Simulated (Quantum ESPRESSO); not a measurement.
# Single-point calculation of C

- system: C (P6₃/mmc, 8 atoms in the cell)
- method: Kohn-Sham DFT of a periodic cell, PBE, PseudoDojo 0.4 SR PBE stringent, no spin polarisation (Quantum ESPRESSO 7.5)

The structure derives from an entry of the Crystallography Open Database.

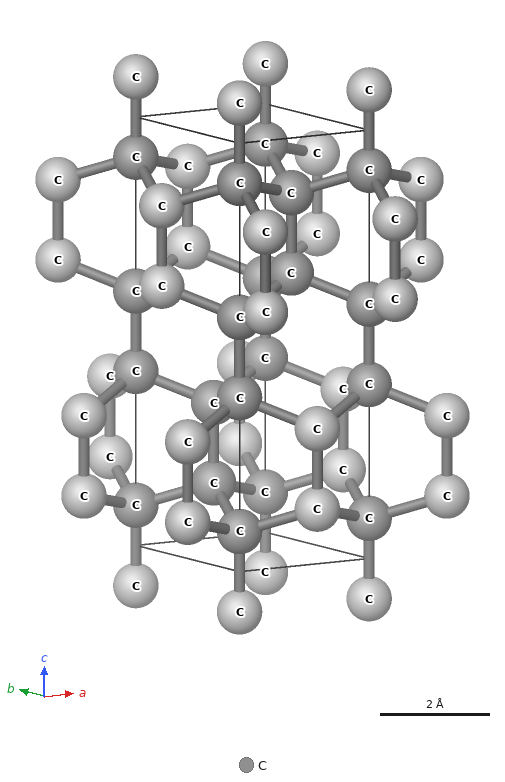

Figure 1. The structure (ball-and-stick view of the cell of the calculation, seen at an oblique angle; neighbours outside the cell are drawn fainter). Near neighbours in the crystal (not all of them lie inside the picture): C has 4 C at 1.54 Å.

**Input**
```
&CONTROL
  calculation = 'scf'
  prefix = 'pwscf'
  outdir = './tmp'
  pseudo_dir = './pseudo'
  tprnfor = .true.
  tstress = .true.
  disk_io = 'nowf'
/
&SYSTEM
  ibrav = 0
  nat = 8
  ntyp = 1
  ecutwfc = 82
  nbnd = 24
  occupations = 'smearing'
  smearing = 'fd'
  degauss = 0.00367493
/
&ELECTRONS
  conv_thr = 1.6d-09
  electron_maxstep = 120
  mixing_beta = 0.5
/
ATOMIC_SPECIES
C     12.0110 C.upf
CELL_PARAMETERS angstrom
   2.5221000000    0.0000000000    0.0000000000
  -1.2610500000    2.1842026709    0.0000000000
   0.0000000000    0.0000000000    8.2371000000
ATOMIC_POSITIONS crystal
C      0.6666666667    0.3333333333    0.8437500000
C      0.3333333333    0.6666666667    0.3437500000
C      0.6666666667    0.3333333333    0.6562500000
C      0.3333333333    0.6666666667    0.1562500000
C      0.0000000000    0.0000000000    0.9062500000
C      0.0000000000    0.0000000000    0.4062500000
C      0.0000000000    0.0000000000    0.5937500000
C      0.0000000000    0.0000000000    0.0937500000
K_POINTS automatic
7 7 2 0 0 0
```

Run on 1 thread of Intel Xeon (Sapphire Rapids), 16 GiB of memory available, shared host.

Run as:
```bash
OMP_NUM_THREADS=1 pw.x -in pw.in > pw.out
```

**Log**
```
This program is part of the open-source Quantum ESPRESSO suite
     for quantum simulation of materials; please cite
         "P. Giannozzi et al., J. Phys.:Condens. Matter 21 395502 (2009);
         "P. Giannozzi et al., J. Phys.:Condens. Matter 29 465901 (2017);
         "P. Giannozzi et al., J. Chem. Phys. 152 154105 (2020);
          URL
     in publications or presentations arising from this work. More details at

     Message from routine setup:
     using ibrav=0 with symmetry is DISCOURAGED, use correct ibrav instead

     G-vector sticks info
     --------------------
     sticks:   dense  smooth     PW     G-vecs:    dense   smooth      PW
     Sum         511     511    151                30755    30755    5023

     Using Slab Decomposition

     bravais-lattice index     =            0
     lattice parameter (alat)  =       4.7661  a.u.
     unit-cell volume          =     306.2148 (a.u.)^3
     number of atoms/cell      =            8
     number of atomic types    =            1
     number of electrons       =        32.00
     number of Kohn-Sham states=           24
     kinetic-energy cutoff     =      82.0000  Ry
     charge density cutoff     =     328.0000  Ry
     scf convergence threshold =      1.6E-09
     mixing beta               =       0.5000
     number of iterations used =            8  plain     mixing
     Exchange-correlation= PBE
                           (   1   4   3   4   0   0   0)

     celldm(1)=   4.766078  celldm(2)=   0.000000  celldm(3)=   0.000000
     celldm(4)=   0.000000  celldm(5)=   0.000000  celldm(6)=   0.000000

     crystal axes: (cart. coord. in units of alat)
               a(1) = (   1.000000   0.000000   0.000000 )
               a(2) = (  -0.500000   0.866025   0.000000 )
               a(3) = (   0.000000   0.000000   3.265969 )

     reciprocal axes: (cart. coord. in units 2 pi/alat)
               b(1) = (  1.000000  0.577350 -0.000000 )
               b(2) = (  0.000000  1.154701  0.000000 )
               b(3) = (  0.000000 -0.000000  0.306188 )

     PseudoPot. # 1 for C  read from file:
     C.upf
     Pseudo is Norm-conserving + core correction, Zval =  4.0
     Generated using ONCVPSP code by D. R. Hamann
     Using radial grid of 1248 points,  4 beta functions with:
                l(1) =   0
                l(2) =   0
                l(3) =   1
                l(4) =   1

     atomic species   valence    mass     pseudopotential
     C                 4.00    12.01100     C ( 1.00)

     24 Sym. Ops., with inversion, found (12 have fractional translation)

   Cartesian axes

     site n.     atom                  positions (alat units)
         1        C      tau(   1) = (   0.5000000   0.2886751   2.7556612  )
         2        C      tau(   2) = (  -0.0000000   0.5773503   1.1226768  )
         3        C      tau(   3) = (   0.5000000   0.2886751   2.1432920  )
         4        C      tau(   4) = (  -0.0000000   0.5773503   0.5103076  )
         5        C      tau(   5) = (   0.0000000   0.0000000   2.9597843  )
         6        C      tau(   6) = (   0.0000000   0.0000000   1.3267998  )
         7        C      tau(   7) = (   0.0000000   0.0000000   1.9391690  )
         8        C      tau(   8) = (   0.0000000   0.0000000   0.3061846  )

     number of k points=    16  Fermi-Dirac smearing, width (Ry)=  0.0037
                       cart. coord. in units 2pi/alat
        k(    1) = (   0.0000000   0.0000000   0.0000000), wk =   0.0204082
        k(    2) = (   0.0000000   0.0000000  -0.1530939), wk =   0.0204082
        k(    3) = (   0.0000000   0.1649572   0.0000000), wk =   0.1224490
        k(    4) = (   0.0000000   0.1649572  -0.1530939), wk =   0.1224490
        k(    5) = (   0.0000000   0.3299144   0.0000000), wk =   0.1224490
        k(    6) = (   0.0000000   0.3299144  -0.1530939), wk =   0.1224490
        k(    7) = (   0.0000000   0.4948717   0.0000000), wk =   0.1224490
        k(    8) = (   0.0000000   0.4948717  -0.1530939), wk =   0.1224490
        k(    9) = (   0.1428571   0.2474358   0.0000000), wk =   0.1224490
        k(   10) = (   0.1428571   0.2474358  -0.1530939), wk =   0.1224490
        k(   11) = (   0.1428571   0.4123930   0.0000000), wk =   0.2448980
        k(   12) = (   0.1428571   0.4123930  -0.1530939), wk =   0.2448980
        k(   13) = (   0.1428571   0.5773503   0.0000000), wk =   0.1224490
        k(   14) = (   0.1428571   0.5773503  -0.1530939), wk =   0.1224490
        k(   15) = (   0.2857143   0.4948717   0.0000000), wk =   0.1224490
        k(   16) = (   0.2857143   0.4948717  -0.1530939), wk =   0.1224490

     Dense  grid:    30755 G-vectors     FFT dimensions: (  27,  27,  90)

     Initial potential from superposition of free atoms

     starting charge      31.9996, renormalised to      32.0000
     Starting wfcs are   32 randomized atomic wfcs

     Self-consistent Calculation

     iteration #  1     ecut=    82.00 Ry     beta= 0.50
     Davidson diagonalization with overlap
     ethr =  1.00E-02,  avg # of iterations =  3.1

     total energy              =     -96.30127503 Ry
     estimated scf accuracy    <       0.44125817 Ry

     iteration #  2     ecut=    82.00 Ry     beta= 0.50
     Davidson diagonalization with overlap
     ethr =  1.38E-03,  avg # of iterations =  1.3

     total energy              =     -96.28765437 Ry
     estimated scf accuracy    <       0.07279843 Ry

     iteration #  3     ecut=    82.00 Ry     beta= 0.50
     Davidson diagonalization with overlap
     ethr =  2.27E-04,  avg # of iterations =  4.2

     total energy              =     -96.29543430 Ry
     estimated scf accuracy    <       0.00079325 Ry

     iteration #  4     ecut=    82.00 Ry     beta= 0.50
     Davidson diagonalization with overlap
     c_bands:  2 eigenvalues not converged
     c_bands:  2 eigenvalues not converged
     c_bands:  1 eigenvalues not converged
     ethr =  2.48E-06,  avg # of iterations = 13.0

     total energy              =     -96.29568879 Ry
     estimated scf accuracy    <       0.00024194 Ry

     iteration #  5     ecut=    82.00 Ry     beta= 0.50
     Davidson diagonalization with overlap
     ethr =  7.56E-07,  avg # of iterations =  1.8

     total energy              =     -96.29569707 Ry
     estimated scf accuracy    <       0.00001430 Ry

     iteration #  6     ecut=    82.00 Ry     beta= 0.50
     Davidson diagonalization with overlap
     ethr =  4.47E-08,  avg # of iterations =  2.1

     total energy              =     -96.29570015 Ry
     estimated scf accuracy    <       0.00000287 Ry

     iteration #  7     ecut=    82.00 Ry     beta= 0.50
     Davidson diagonalization with overlap
     ethr =  8.98E-09,  avg # of iterations =  1.3

     total energy              =     -96.29570016 Ry
     estimated scf accuracy    <       0.00000032 Ry

     iteration #  8     ecut=    82.00 Ry     beta= 0.50
     Davidson diagonalization with overlap
     ethr =  9.90E-10,  avg # of iterations =  2.4

     total energy              =     -96.29570024 Ry
     estimated scf accuracy    <       0.00000003 Ry

     iteration #  9     ecut=    82.00 Ry     beta= 0.50
     Davidson diagonalization with overlap
     ethr =  8.95E-11,  avg # of iterations =  3.0

     total energy              =     -96.29570025 Ry
     estimated scf accuracy    <          2.7E-09 Ry

     iteration # 10     ecut=    82.00 Ry     beta= 0.50
     Davidson diagonalization with overlap
     ethr =  8.43E-12,  avg # of iterations =  3.3

     End of self-consistent calculation

          k = 0.0000 0.0000 0.0000 (  3825 PWs)   bands (ev):

    -8.1433  -6.4500  -6.3997  -2.3317  -0.0478   6.7520   6.8291  10.4500
    10.4500  11.5266  11.5266  11.7500  11.7500  13.2729  13.4955  13.4955
    18.7150  18.7150  19.2384  20.5405  20.5405  20.9070  21.4777  21.4778

          k = 0.0000 0.0000-0.1531 (  3776 PWs)   bands (ev):

    -7.7107  -7.7107  -4.3506  -4.3506   2.6849   2.6849  10.7599  10.7599
    10.7599  10.7599  10.9507  10.9507  12.8170  12.8170  12.8170  12.8170
    19.5066  19.5066  19.5066  19.5066  20.2457  20.2457  21.7646  21.7646

          k = 0.0000 0.1650 0.0000 (  3824 PWs)   bands (ev):

    -7.6432  -5.9598  -5.9069  -1.8859   0.4071   6.9486   7.0250   8.2458
     9.4765   9.5072   9.7247  10.7603  10.8694  11.6594  12.5269  12.7731
    18.8097  19.7583  19.8125  20.2744  21.1808  22.0199  22.2456  22.5920

          k = 0.0000 0.1650-0.1531 (  3812 PWs)   bands (ev):

    -7.2125  -7.2125  -3.8746  -3.8746   3.0711   3.0711   8.5754   8.5754
     9.8525   9.8525  10.4512  10.4512  11.2589  11.2589  12.0769  12.0769
    19.0909  19.0909  20.6218  20.6218  21.0404  21.0404  22.2134  22.2134

          k = 0.0000 0.3299 0.0000 (  3848 PWs)   bands (ev):

    -6.1619  -4.5156  -4.4497  -0.5723   1.5613   4.2179   5.3384   5.4639
     7.6783   8.0357   8.1440   8.2680   9.4131   9.4531  10.8495  11.4819
    18.2453  19.5447  19.7638  21.2833  21.5093  22.0333  22.4672  24.4515

          k = 0.0000 0.3299-0.1531 (  3842 PWs)   bands (ev):

    -5.7380  -5.7380  -2.4779  -2.4779   3.6541   3.6541   5.0320   5.0320
     7.1098   7.1098   8.4059   8.4059  10.4201  10.4201  10.7651  10.7651
    18.4622  18.4622  20.7834  20.7834  22.3978  22.3978  22.4946  22.4946

          k = 0.0000 0.4949 0.0000 (  3844 PWs)   bands (ev):

    -3.8154  -2.3713  -2.1693   0.0855   1.0169   1.3351   2.2402   4.3662
     4.7416   6.9364   7.1518   8.5680   8.5911   8.8268   9.8146  10.6627
    17.9733  19.4148  19.4294  19.6335  20.9758  21.8285  22.0064  24.8320

          k = 0.0000 0.4949-0.1531 (  3840 PWs)   bands (ev):

    -3.4187  -3.4187  -0.6499  -0.6499   0.8730   0.8730   3.1966   3.1966
     6.2705   6.2705   7.5301   7.5301   9.1515   9.1515   9.9367   9.9367
    18.3625  18.3625  20.7171  20.7171  21.2227  21.2227  23.1521  23.1522

          k = 0.1429 0.2474 0.0000 (  3827 PWs)   bands (ev):

    -6.6519  -4.9913  -4.9313  -1.0045   1.2422   5.9771   6.2798   6.6166
     7.6685   8.2613   8.3790   8.5189   8.5555  10.1580  11.0239  11.5665
    19.3607  20.4178  20.8616  21.4054  21.4106  22.4095  22.9550  23.4383

          k = 0.1429 0.2474-0.1531 (  3826 PWs)   bands (ev):

    -6.2255  -6.2255  -2.9364  -2.9364   3.7043   3.7043   6.3574   6.3574
     7.4950   7.4950   9.0127   9.0127   9.8628   9.8628  11.1176  11.1176
    19.8749  19.8749  20.6675  20.6675  21.9767  21.9767  23.4019  23.4020

          k = 0.1429 0.4124 0.0000 (  3840 PWs)   bands (ev):

    -4.7203  -3.1318  -3.0392   0.6769   1.5922   2.9725   3.6535   4.1956
     5.9504   6.1276   6.8937   7.6874   8.1028   8.8472   9.5915   9.9049
    19.1027  20.8100  21.0019  21.6275  21.9333  22.1366  23.5523  23.7778

          k = 0.1429 0.4124-0.1531 (  3858 PWs)   bands (ev):

    -4.3062  -4.3062  -1.1640  -1.1640   2.4018   2.4018   4.6612   4.6612
     5.9638   5.9638   6.5388   6.5388   8.4408   8.4408  10.1411  10.1411
    19.8858  19.8858  21.2526  21.2526  22.0508  22.0508  23.4688  23.4688

          k = 0.1429 0.5774 0.0000 (  3839 PWs)   bands (ev):

    -2.4470  -1.8087  -0.9844   0.0053   0.3304   0.6754   3.2592   3.5396
     4.9907   5.6879   5.8439   6.8529   7.5121   9.1143   9.2281   9.3700
    19.4429  20.1288  20.8248  20.8511  21.4545  21.5895  23.7510  23.9895

          k = 0.1429 0.5774-0.1531 (  3852 PWs)   bands (ev):

    -2.1547  -2.1547  -0.8186  -0.8186   1.5592   1.5592   2.1862   2.1862
     5.6964   5.6964   6.9931   6.9931   7.8017   7.8017   9.2456   9.2456
    19.8949  19.8949  20.6896  20.6896  22.4716  22.4716  23.5669  23.5669

          k = 0.2857 0.4949 0.0000 (  3847 PWs)   bands (ev):

    -2.4757  -1.1434  -0.9206   0.2323   1.5036   2.2469   2.3263   3.7803
     3.8906   4.0182   5.6753   6.2561   6.9405   8.1162   8.2597   9.3547
    19.3200  20.4715  21.4406  21.9299  22.7601  24.7581  25.0504  25.0794

          k = 0.2857 0.4949-0.1531 (  3832 PWs)   bands (ev):

    -2.0980  -2.0980   0.1235   0.1235   1.5291   1.5291   2.7756   2.7756
     4.6601   4.6601   5.5900   5.5900   7.4243   7.4243   9.0584   9.0584
    19.1085  19.1085  22.6632  22.6632  24.5303  24.5303  25.0775  25.0775

     the Fermi energy is    14.8848 ev

!    total energy              =     -96.29570025 Ry
     estimated scf accuracy    <          4.0E-10 Ry
     smearing contrib. (-TS)   =      -0.00000000 Ry
     internal energy E=F+TS    =     -96.29570025 Ry

     The total energy is F=E-TS. E is the sum of the following terms:
     one-electron contribution =      32.85282376 Ry
     hartree contribution      =       7.79680770 Ry
     xc contribution           =     -34.72265455 Ry
     ewald contribution        =    -102.22267716 Ry

     convergence has been achieved in  10 iterations

     Forces acting on atoms (cartesian axes, Ry/au):

     atom    1 type  1   force =     0.00000000    0.00000000    0.01247794
     atom    2 type  1   force =     0.00000000   -0.00000000    0.01247794
     atom    3 type  1   force =    -0.00000000   -0.00000000   -0.01247794
     atom    4 type  1   force =     0.00000000   -0.00000000   -0.01247794
     atom    5 type  1   force =     0.00000000    0.00000000    0.01275029
     atom    6 type  1   force =    -0.00000000   -0.00000000    0.01275029
     atom    7 type  1   force =     0.00000000    0.00000000   -0.01275029
     atom    8 type  1   force =    -0.00000000   -0.00000000   -0.01275029

     Total force =     0.035680     Total SCF correction =     0.000014

     Computing stress (Cartesian axis) and pressure

          total   stress  (Ry/bohr**3)                   (kbar)     P=       23.36
  -0.00011750  -0.00000000   0.00000000          -17.29       -0.00        0.00
  -0.00000000  -0.00011750   0.00000000           -0.00      -17.29        0.00
   0.00000000   0.00000000   0.00071132            0.00        0.00      104.64

=------------------------------------------------------------------------------=
   JOB DONE.
=------------------------------------------------------------------------------=
```

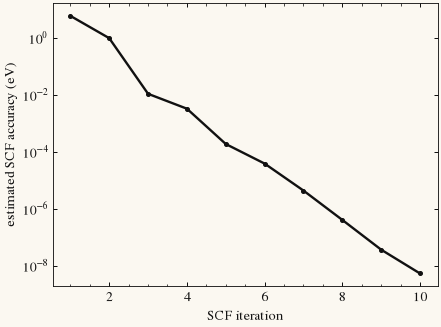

Figure 2. Convergence of the self-consistent field: estimated SCF accuracy against the iteration. The field takes 10 iterations in all.

**Summary**

```json
{"quantity": "outcome", "value": "converged"}
{"quantity": "space group (tolerance 0.01 Å)", "value": "P6₃/mmc (194)"}
{"quantity": "electrons treated", "value": "32"}
{"quantity": "free energy", "value": "−1310.1697 eV"}
{"quantity": "Fermi energy", "value": "14.885 eV"}
{"quantity": "gap on the k-point mesh", "value": "4.48 eV"}
{"quantity": "pressure", "value": "2.34 GPa"}
{"quantity": "largest force (length of the vector)", "value": "0.328 eV/Å"}
{"quantity": "wall time", "value": "16 s"}
{"quantity": "peak memory", "value": "0.08 GiB"}
```

**Notes**

The settings depart from the standard set-up of this series, which can bear on the numbers. Points of doubt noted for this run: coarse mesh.
